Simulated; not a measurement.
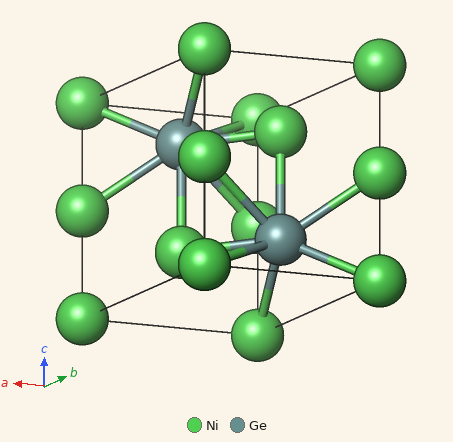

A ball-and-stick picture of a crystal structure, seen from a general direction. The parallelepiped is the simulation cell.

The calculation's input:
```yaml
crystal:
  lattice:
    - [3.6542058112, 0.0, 0.0]
    - [-1.8271029056, 3.1646350632, 0.0]
    - [0.0, 0.0, 4.8134970499]
  atoms:
    - { symbol: Ni, position: [0.6666666667, 0.3333333333, 0.25] }
    - { symbol: Ni, position: [0.3333333333, 0.6666666667, 0.75] }
    - { symbol: Ni, position: [0.0, 0.0, 0.0] }
    - { symbol: Ni, position: [0.0, 0.0, 0.5] }
    - { symbol: Ge, position: [0.6666666667, 0.3333333333, 0.75] }
    - { symbol: Ge, position: [0.3333333333, 0.6666666667, 0.25] }
basis:
  ecutwfc: 420
kpoints:
  mp_grid: { grid: [12, 12, 10] }
hamiltonian:
  xc: pbesol
scf:
  occupations: { method: gaussian, width: 0.15 }
output:
  forces: true
  stress: true
  eigenvalues: true
```
Run as:
```sh
dft run input.yaml --threads 2 --pin off --max-ram 5120MiB --backend cpu --events-out ev --progress --plain --runs-dir out
```

Level of theory and settings: DFT PBEsol, scalar-relativistic, plane waves, PAW, E_cut = 420 eV, k-grid 12×12×10, Gaussian smearing of 0.15 eV, no spin polarisation (a spin-restricted run, not always the ground state).

**Is the electronic structure metallic or gapped?**

No gap: in this calculation bands cross the Fermi level.

**Would the cell expand or shrink if it could?**

The computed pressure is 71.7 GPa (compressed: it would expand). The stress isn't hydrostatic: its largest component is 82.0 GPa in size.

Starting structure: a structure listed in the Materials Project. The cell was then strained or its atoms displaced on purpose. It was run through an electronic-structure code as a DFT input.

At this level of theory the run's own cell isn't at rest (compressed, at 72 GPa), so its distances can differ from those at equilibrium, the more so the softer the solid.

Timing: the PBEsol single point behind this (6 atoms in its input) needed 16 s of wall time on 2 threads of Arm Neoverse V1, with a peak memory of 0.56 GiB. The host was shared, and the program was a development build.
